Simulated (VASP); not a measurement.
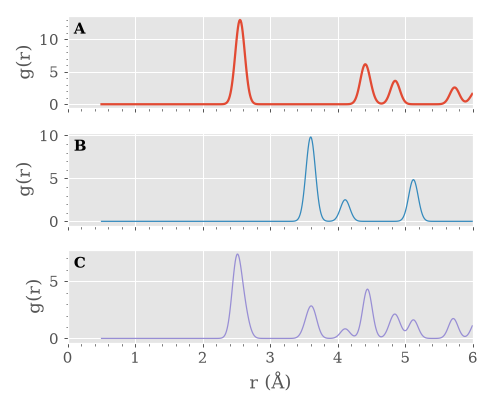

Partial pair correlation functions g(r) computed from the static structure of Co₃Mo, each distance broadened by a Gaussian of σ = 0.07 Å. It is based on an entry of the Crystallography Open Database, as set up for an electronic-structure calculation.

```
Mo Co
1.0
     5.12450    0.00000    0.00000
    -2.56225    4.43795    0.00000
     0.00000    0.00000    4.11250
Mo Co
2 6
Direct
  0.66667 0.33333 0.75000
  0.33333 0.66667 0.25000
  0.67460 0.83730 0.75000
  0.83730 0.16270 0.25000
  0.16270 0.32540 0.75000
  0.32540 0.16270 0.25000
  0.16270 0.83730 0.75000
  0.83730 0.67460 0.25000
```

**The panels are unlabelled. Name the pair for each.**

panel A is Mo–Co (first distance 2.55–2.56 Å); panel B is Mo–Mo (first distance 3.60 Å); panel C is Co–Co (first distance 2.50–2.51 Å).

**Give the first two coordination shells of each pair (distances closer than 0.12 Å counted as one shell; neighbours averaged over all atoms of the first element).**

```
 pair  first shell (Å)  neighbours in it  second shell (Å)  neighbours in the second
Mo–Co        2.55–2.56      12 Co per Mo         4.40–4.47                        18
Mo–Mo             3.60       6 Mo per Mo              4.11                         2
Co–Co        2.50–2.62       8 Co per Co         3.55–3.63                         6
```

The PBE single point behind this (8 atoms in its input) needed 10 min (wall time) on one MPI rank of Intel Xeon Platinum 8375C (Ice Lake). The command was `mpirun -np 1 vasp_std > vasp.out`. The host was shared with other jobs, which can slow a run.
